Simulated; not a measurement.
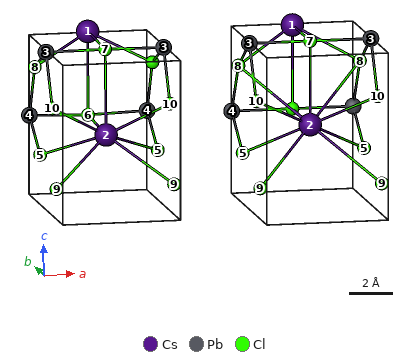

Two geometries of solid CsPbCl3 (built on the database structure type), drawn at one scale. One is the start of a relaxation, the other its converged end. A ball-and-stick model of the cell of the calculation, seen slightly off an axis.

These are results of an electronic-structure code, DFT, LDA, plane waves, PAW, not measurements. Settings: plane-wave cutoff 420 eV; k-point mesh 4 × 4 × 4; occupations fermi dirac; smearing width 0.02 eV; no spin polarisation; cell and atoms relaxed; force threshold 0.005 eV/Å.

Question: Which geometry has the lower energy?

Answer: The left one is the relaxed one. Cs2 moves most relative to the cell: 0.34 Å along [0 −1 −1]. By element the largest moves are Cs 0.34 Å, Cl 0.31 Å, Pb 0.06 Å. The drawn cell changes as follows: a 5.808 → 5.625 Å (−3.1 %), b = c 7.963 → 7.605 Å (−4.5 %), α 90.0° → 89.8°; the volume changes by −11.7 %. Some distances before and after: Cs2–Cl9 4.521 → 4.063 Å, Cs2–Cl6 3.975 → 3.564 Å, Cs2–Cl8 4.539 → 4.873 Å, Cs1–Cl6 3.977 → 3.650 Å. Among the angles between lasting bonds that change: Pb3–Cl8–Pb4 153.5° → 140.4°, Cl8–Pb4–Cl9 179.9° → 172.1°, Cs1–Cl8–Cs1 106.9° → 112.5°. The space group stays Amm2 (No. 38). Over 13 accepted moves (16 points after the start) the energy falls by 40.4 meV per atom. The largest force component goes from 0.032 to 0.0024 eV/Å. The pressure goes from −2.70 to 0.00 GPa. The line search rejected the trial steps at points 9, 12 of the run, counted from 0. The SCF was repeated once at an unchanged geometry on a basis and grid sized afresh for the cell, which shifted the energy by 0.1 meV per atom at most.

Time and hardware: the LDA relaxation behind this (10 atoms in its input) needed 2.9 min (wall time) on 2 threads of AMD EPYC 7R13 (Zen 3), with a peak memory of 0.93 GiB. Launch command: `dft run input.yaml --threads 2 --pin off --max-ram 20275MiB --backend cpu --events-out ev --progress --plain --runs-dir out`. The host was shared, and the program was a development build.
